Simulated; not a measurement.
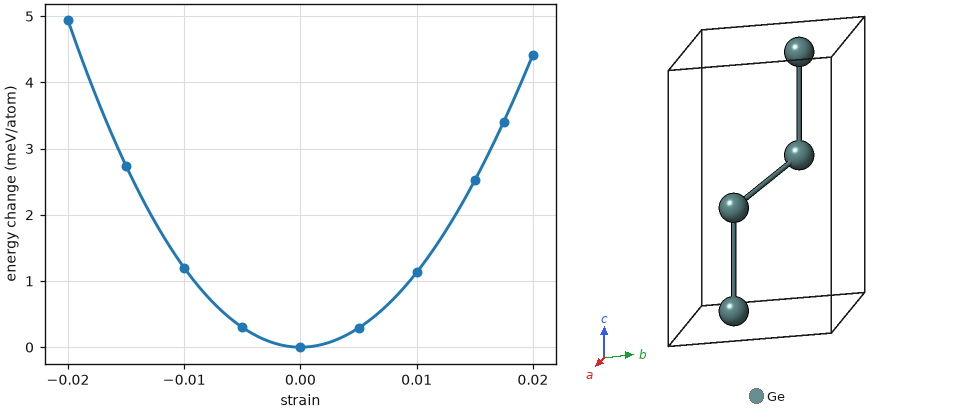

Plotted: energy change against strain for Ge, space group P6_3/mmc (No. 194). The cell is drawn beside the plot.

Structure:
```yaml
crystal:
  lattice:
    - [3.99697, 0.00000, 0.00000]
    - [-1.99848, 3.46148, 0.00000]
    - [0.00000, 0.00000, 6.59637]
  atoms:
    - { symbol: Ge, position: [0.66667, 0.33333, 0.06291] }
    - { symbol: Ge, position: [0.33333, 0.66667, 0.56291] }
    - { symbol: Ge, position: [0.66667, 0.33333, 0.43709] }
    - { symbol: Ge, position: [0.33333, 0.66667, 0.93709] }
```

Method: homogeneous strain of a crystal along one Voigt pattern with engineering shear, fractional coordinates fixed, by plane-wave density functional theory with PAW datasets, free energies less that of the undisturbed cell, pressure positive in compression; scalar-relativistic. Level: PBEsol, no spin polarisation.

```json
{"setting": "wave cutoff", "value": "420 eV"}
{"setting": "k mesh", "value": "12×12×8"}
{"setting": "occupations", "value": "Gaussian"}
{"setting": "smearing width", "value": "0.15 eV"}
{"setting": "k shift", "value": "(0, 0, 0) (mesh steps)"}
{"setting": "start", "value": "relaxed"}
{"setting": "strain pattern", "value": "(0, 1, 0, 0, 0, 0) (xx yy zz yz xz xy with engineering shear)"}
```

From this curve and the settings, what does the calculation give for the tensile stress summed over the strain pattern and pressure at the same points?

The tensile stress summed over the strain pattern rises from −3.559 GPa at strain −0.0200 to 3.028 GPa at 0.0200, and changes sign near 0.0000. The pressure falls from 1.451 GPa at strain −0.0200 to −1.244 GPa at 0.0200, and changes sign near −0.0001.

```
 strain  tensile stress summed over the strain pattern (GPa)  pressure (GPa)
-0.0200                                               -3.559           1.451
-0.0150                                               -2.618           1.064
-0.0100                                               -1.712           0.693
-0.0050                                               -0.841           0.337
 0.0000                                               -0.004          -0.006
 0.0050                                                0.800          -0.334
 0.0100                                                1.573          -0.650
 0.0150                                                2.316          -0.953
 0.0175                                                2.676          -1.100
 0.0200                                                3.028          -1.244
```

Run times: 9 of the runs behind this (PBEsol single point; inputs of 4 atoms) took 7.2 to 27 s of wall time each (median 21 s), on 1 to 2 threads of AMD EPYC 7R43 (Zen 3) or Intel Xeon Platinum 8488C (Sapphire Rapids). Launch command of the longest: `dft run input.yaml --threads 1 --pin off --max-ram 2560MiB --backend cpu --events-out ev --progress --plain --runs-dir out`. The hosts were shared with other jobs. The program was a development build.
